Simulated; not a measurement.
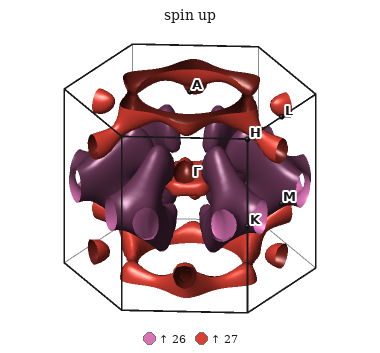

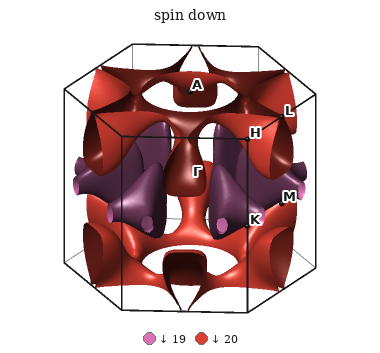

Spin-resolved Fermi surfaces of EuGe$_{2}$ (space group P-3m1, No. 164); the net moment is 6.9 μB per cell, and spin up is the majority channel.

Computed with DFT LDA, scalar-relativistic, plane waves, PAW; levels and slopes on a dense k mesh at the converged density. Collinear spin polarisation. Mesh 24×24×18, interpolated with the band slopes. The geometry was not relaxed (residual pressure −4 GPa). The cell comes from a database of computed structures, not from a measurement.

How do the two spin channels differ at the Fermi level?

Spin up has two and spin down two bands crossing, with 1.3 and 0.63 states/eV per cell, so (N↑ − N↓)/(N↑ + N↓) = 0.33.

The f electrons are treated as band states by a semilocal functional, which places them too near the Fermi level in most such compounds. The run ends with a net moment of 6.9 μB a cell, the order reached from its starting moments, not necessarily the lowest. Spin-orbit coupling is left out; with Eu it can split, shift or remove sheets. A band edge lies within 0.03 eV of the Fermi level, so pockets and density of states there aren't settled. Necks and pockets thinner than about two mesh steps aren't resolved, so separate pockets may in truth be joined.

Timing: the run behind this (3 atoms in its input) took 7.4 min of wall time on one thread of Arm Neoverse N1, with a peak memory of 1.8 GiB. Launch command: `dft run input.yaml --threads 1 --pin off --max-ram 3072MiB --backend cpu --events-out ev --progress --plain --runs-dir out`. The host was shared with other jobs. The program was a development build.
